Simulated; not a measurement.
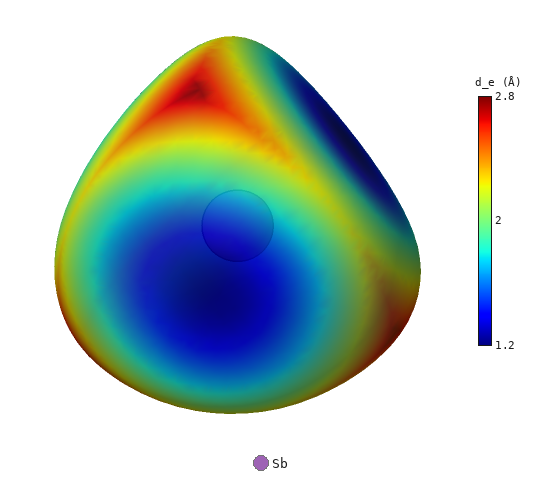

Hirshfeld surface computed for one Sb atom in AlSb (F-43m), coloured by d_e.

The surface is where the fragment's share of the procrystal density (the sum of the densities of spherically averaged neutral Hartree-Fock atoms) equals one half. d_i and d_e are the distances from the surface to the nearest nucleus inside and outside. From Rb on the atoms have core potentials, so only their outer electrons count.

Origin of the cell: the input geometry of an electronic-structure calculation (not necessarily at equilibrium).

```cif
data_structure
_symmetry_space_group_name_H-M 'F-43m'
_symmetry_Int_Tables_number 216
_cell_length_a 6.1850
_cell_length_b 6.1850
_cell_length_c 6.1850
_cell_angle_alpha 90.000
_cell_angle_beta 90.000
_cell_angle_gamma 90.000
_cell_volume 236.61
loop_
_atom_site_label
_atom_site_type_symbol
_atom_site_symmetry_multiplicity
_atom_site_Wyckoff_symbol
_atom_site_fract_x
_atom_site_fract_y
_atom_site_fract_z
_atom_site_occupancy
Al1 Al 4 a 0.00000 0.00000 0.00000 1
Sb1 Sb 4 d 0.25000 0.25000 0.75000 1
```

**What is the shortest distance from the fragment to an atom outside it?**

Sb–Al, 2.68 Å.

**How is the surface shared among contacts (nearest atom inside ··· nearest atom outside)?**

Sb···Al 100 %. The surface faces 4 neighbours with more than 2 % of its area each: 4 Al.

**Give the size and shape of the surface.**

It encloses about 25.7 Å³, has an area of about 45 Å² and a globularity of 0.95 (1 for a sphere).

The calculation behind this (4 atoms in its input) took 85 s of wall time on 2 threads of Intel Xeon Platinum 8375C (Ice Lake), with a peak memory of 0.5 GiB. Launch command: `dft run input.yaml --threads 2 --pin off --max-ram 8192MiB --backend cpu --events-out ev --progress --plain --runs-dir out`. The host was shared, so the time is rough. The program was a development build.
